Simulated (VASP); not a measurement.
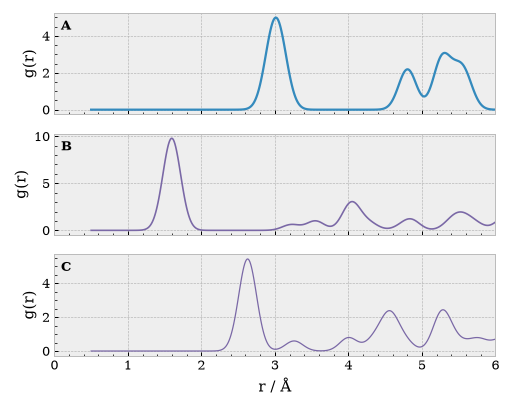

Partial pair correlation functions g(r) computed from the static structure of SiO2, each distance broadened by a Gaussian of σ = 0.12 Å. Structure used: the end point of a relaxation with VASP Kohn-Sham DFT of a periodic cell, r2SCAN, VASP PAW PBE potentials, recommended (VASP).

```
Si O
1.0
     7.94918    0.00000    0.00000
    -3.97459    6.88419    0.00000
     0.00000    0.00000    7.85575
Si O
9 18
Direct
  0.78432 0.78432 0.50000
  0.00000 0.21568 0.50000
  0.21568 0.00000 0.50000
  0.45099 0.11765 0.83333
  0.66667 0.54901 0.83333
  0.88235 0.33333 0.83333
  0.11765 0.45099 0.16667
  0.33333 0.88235 0.16667
  0.54901 0.66667 0.16667
  0.00028 0.33333 0.33333
  0.33305 0.99972 0.33333
  0.33333 0.00028 0.66667
  0.19055 0.19055 0.50000
  0.00000 0.80945 0.50000
  0.80945 0.00000 0.50000
  0.66695 0.66667 0.66667
  0.99972 0.33305 0.66667
  0.00000 0.33361 0.00000
  0.85722 0.52388 0.83333
  0.66667 0.14278 0.83333
  0.47612 0.33333 0.83333
  0.33361 0.00000 0.00000
  0.66639 0.66639 0.00000
  0.66667 0.66695 0.33333
  0.52388 0.85722 0.16667
  0.33333 0.47612 0.16667
  0.14278 0.66667 0.16667
```

> The panels are unlabelled. Name the pair for each.

panel A is Si–Si (first distance 2.97 Å); panel B is Si–O (first distance 1.61–1.62 Å); panel C is O–O (first distance 2.62–2.65 Å).

> Tabulate the first and second shells, merging distances less than 0.12 Å apart and averaging over sites.

| pair | first shell (Å) | neighbours in it | second shell (Å) | neighbours in the second |
| --- | --- | --- | --- | --- |
| Si–Si | 2.97–3.08 | 4 Si per Si | 4.81 | 4 |
| Si–O | 1.61–1.62 | 4 O per Si | 3.23 | 1 |
| O–O | 2.62–2.65 | 6 O per O | 3.27 | 1 |

Run time: the r2SCAN cell relaxation behind this (9 atoms in its input) needed 3.8 min of wall time on 4 MPI ranks of Intel Xeon Platinum 8259CL (Skylake/Cascade Lake). Command: `mpirun -np 4 vasp_std > vasp.out`. The host was shared, so the time is rough.
